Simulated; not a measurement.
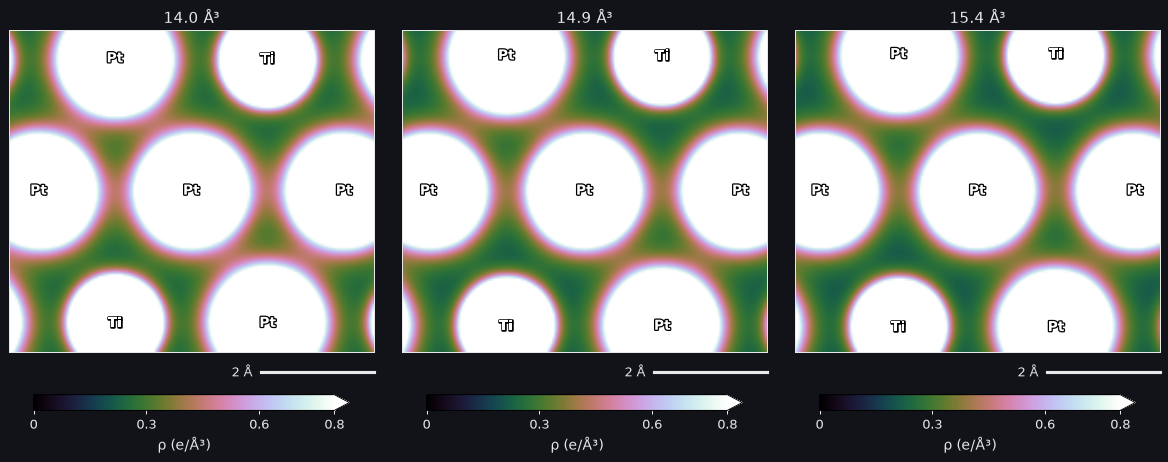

TiPt3. The valence pseudo-density of cells scaled evenly to different volumes (given per atom above each panel), on the (111) plane of each (indices in the axes of the cell below), at one length scale and on one colour scale.

Computed without spin polarisation.

All numbers below come from an electronic-structure code, DFT PBE, scalar-relativistic, plane waves, PAW.

The density is the valence pseudo-density of a PAW calculation; it isn't the true density close to the nuclei.

The largest cell:

```
CELL_PARAMETERS angstrom
4.07563 0.00000 0.00000
0.00000 4.07563 0.00000
0.00000 0.00000 4.07563
ATOMIC_POSITIONS crystal
Ti 0.00000 0.00000 0.00000
Pt 0.00000 0.50000 0.50000
Pt 0.50000 0.00000 0.50000
Pt 0.50000 0.50000 0.00000
```

| volume (Å³/atom) | Ti–Pt contact in the plane (Å) | ρ at its midpoint (e/Å³) | pressure (GPa) | 
| --- | --- | --- | --- |
| 14.00 | 2.705 | 0.343 | 28.1 | 
| 14.92 | 2.764 | 0.311 | 7.7 | 
| 15.39 | 2.792 | 0.296 | 0.0 | 
| 16.31 | 2.847 | ? | ? | 
| 16.92 | 2.882 | 0.255 | −17.6 | 

Estimate the missing row, and compare with the calculation.

Over the known rows ln ρ falls by 1.68 per Å of Ti–Pt distance (a least-squares line), which gives 0.270 e/Å³ at 2.847 Å; the calculation gives 0.270 e/Å³. For the pressure, a straight line in volume between the neighbouring rows gives −10.6 GPa; the calculation gives −11.9, lower because pressure rises ever faster on compression.

Wall-clock times with 4 atoms in the input: PBE single point (4 runs), 8.7 to 10 s each on one thread (processor not recorded); PBE cell relaxation, 17 s on one thread of Intel Xeon at 2.7 GHz. Launch command: `dft run input.yaml --threads 1 --pin off --max-ram 2560MiB --backend cpu --events-out ev --progress --plain --runs-dir out`. This isn't a like-for-like benchmark. Some hosts were shared, so the times are rough. The program was a development build.
